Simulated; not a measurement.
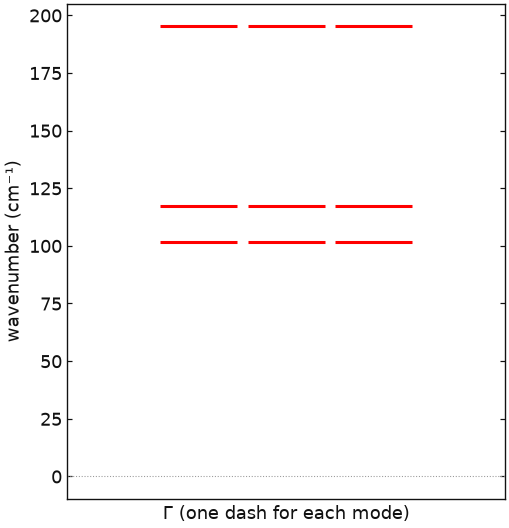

Plotted: zone-centre optical phonon frequencies (the three acoustic modes are left out) for SnPt₃, space group Pm-3m (No. 221).

Cell as given: a = 3.941 Å, b = 3.941 Å, c = 3.941 Å, α = 90.00°, β = 90.00°, γ = 90.00°; 4 atoms.

Computed with an electronic-structure code: harmonic phonon frequencies at the zone centre with atoms at rest in the given cell, without the long-range term of polar modes, the three translations left out, imaginary frequencies are negative; plane waves with PAW datasets, Γ-centred k mesh. Level: LDA, no spin polarisation.

wave cutoff 420 eV; k mesh 10×10×10; occupations Fermi–Dirac; smearing width 0.15 eV; pressure 8 GPa; phonon method linear response.

This calculation gives: highest mode 195.3 cm⁻¹ and lowest optical mode 101.8 cm⁻¹.

Now the cell is compressed by 5.1 % in volume, to 14.52 Å³/atom, with shape and atoms relaxed (pressure 25 GPa against 8). The second calculation uses k mesh 12×12×12. How do these quantities change?

The highest mode rises from 195.3 to 222.7 cm⁻¹ (+14 %) and the lowest optical mode rises from 101.8 to 119.6 cm⁻¹ (+17 %). The shift of the highest mode amounts to a Grüneisen parameter of 2.52.

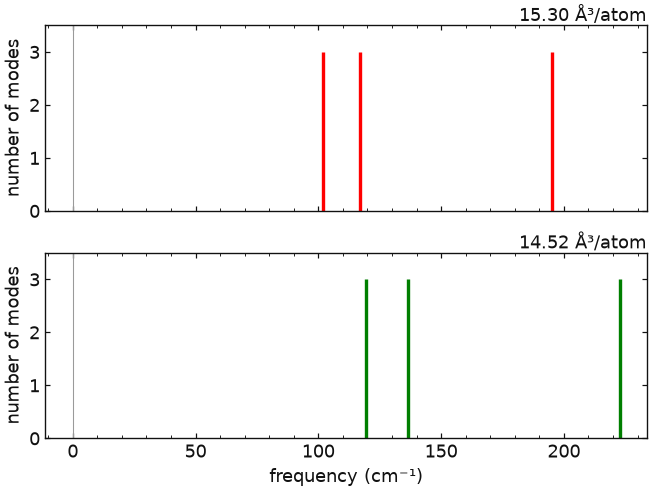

The two results together.

For both, limits of the calculation: metal sensitive to the k mesh.

Cost: of two timed runs behind this (LDA phonon), the shorter needed 4.4 min of wall time and the longer 10 min, on one thread of Arm Neoverse V1. Launch command: `dft run input.yaml --threads 1 --pin off --max-ram 3072MiB --backend cpu --events-out ev --progress --plain --runs-dir out`. The hosts were shared, so the times are rough. The program was a development build.
